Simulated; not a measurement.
Cell and atoms:

```
In P N
1.0
     7.28548    0.00000    0.00000
    -3.64274    6.30941    0.00000
     0.00000    0.00000    6.90505
In P N
6 6 1
Direct
  0.33923 0.00000 0.47019
  0.00000 0.33923 0.47019
  0.66077 0.66077 0.47019
  0.28184 0.28184 0.98788
  0.00000 0.71816 0.98788
  0.71816 0.00000 0.98788
  0.39173 0.00000 0.10440
  0.00000 0.39173 0.10440
  0.60827 0.60827 0.10440
  0.32735 0.32735 0.60679
  0.00000 0.67265 0.60679
  0.67265 0.00000 0.60679
  0.00000 0.00000 0.06364
```

Question: What does this file describe?

Answer: The material is In6P6N. Space group: P31m (No. 157). Lattice: primitive hexagonal. The cell has 13 atoms, namely 6 In, 6 P, 1 N. The P atoms are each bonded to four In at 2.51 to 2.67 Å. N is linked to three In at 2.12 Å. In takes two kinds of site: 3c with four P in a distorted tetrahedral arrangement at 2.55 to 2.61 Å; 3c with four P and one N (2.51 to 2.67 Å to P, 2.12 Å to N). The bonds build a three-dimensional framework.

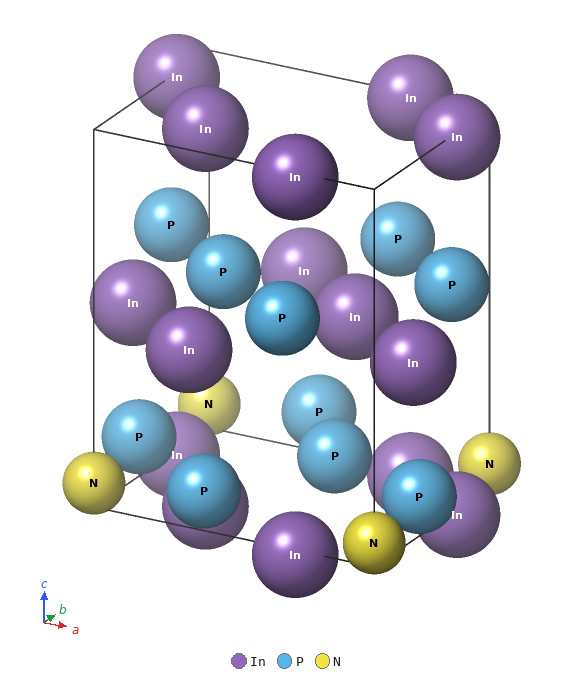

The structure above is drawn in spheres-only style and viewed slightly off an axis. The frame is the conventional unit cell; atoms at its boundary are shown with their periodic copies.

The structure comes from a structure listed in the Materials Project, repeated into a supercell with a point defect put in. The atoms were relaxed in a fixed cell with the program, DFT PBE, scalar-relativistic, plane waves, PAW.

The PBE relaxation behind this (13 atoms in its input) took 59 s of wall time on 4 threads of Arm Neoverse V1, with a peak memory of 0.92 GiB. Launch command: `dft run input.yaml --threads 4 --pin off --max-ram 10240MiB --backend cpu --events-out ev --progress --plain --runs-dir out`. The host was shared, so the time is rough. The program was a development build.
